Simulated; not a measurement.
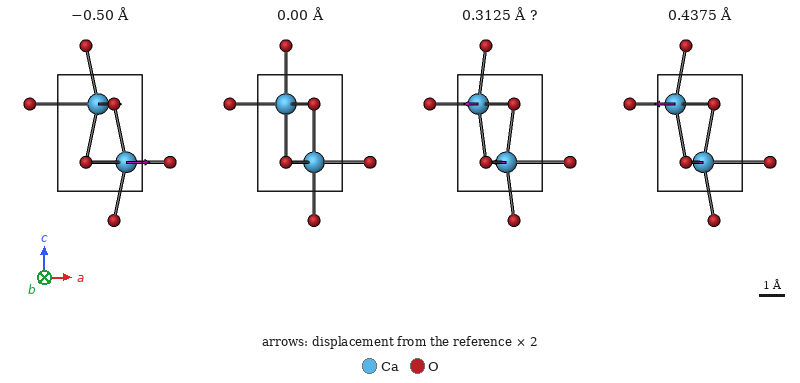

Energy scan for a crystal of CaO (P6_3/mmc), in which the whole Ca sublattice is shifted rigidly, towards the nearest copy of atom 4 (O) at 2.305 Å, all else fixed. Style: ball-and-stick. Shown: the cell of the calculation, along the b axis. Purple arrows: displacements from the reference.

These are results of DFT PBEsol, scalar-relativistic, plane waves, PAW, not measurements. Settings: plane-wave cutoff 420 eV; k-point mesh 9 × 9 × 6; occupations gaussian; smearing width 0.05 eV; no spin polarisation. Energies (free energies at the smearing named) are counted from the cell as listed in its source, which wasn't relaxed.

```tsv
displacement (Å)	E − E(ref) (meV/cell)
−0.5000	1759
−0.2500	364
0.0000	0
0.1250	87
0.3125	?
0.3750	888
0.4375	1271
```

Estimate the missing energy from the other rows, and compare with the calculation.

A straight line between the two neighbours gives 688 meV/cell. A cubic through the four nearest rows (0.0000, 0.1250, 0.3750, 0.4375) gives, with Lagrange weights, (−0.0714)(0) + (0.2500)(87) + (1.2500)(888) + (−0.4286)(1271) = 587 meV/cell. The calculation gives 590 meV/cell, so the cubic is 3 meV/cell too low and the straight line 98 meV/cell too high, as the curve bends upwards here.

The whole profile:

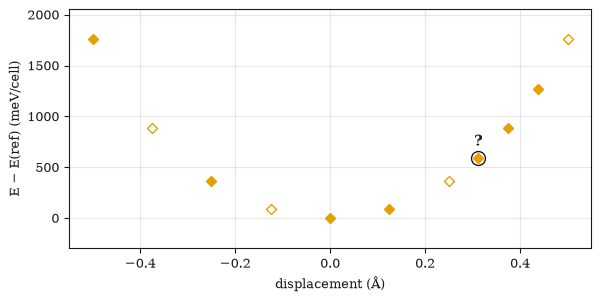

Cost: 7 of the runs behind this (PBEsol single point; inputs of 4 atoms) took 1.5 to 5.2 s of wall time each (median 5.1 s), on one thread (processor not recorded). The program was a development build.
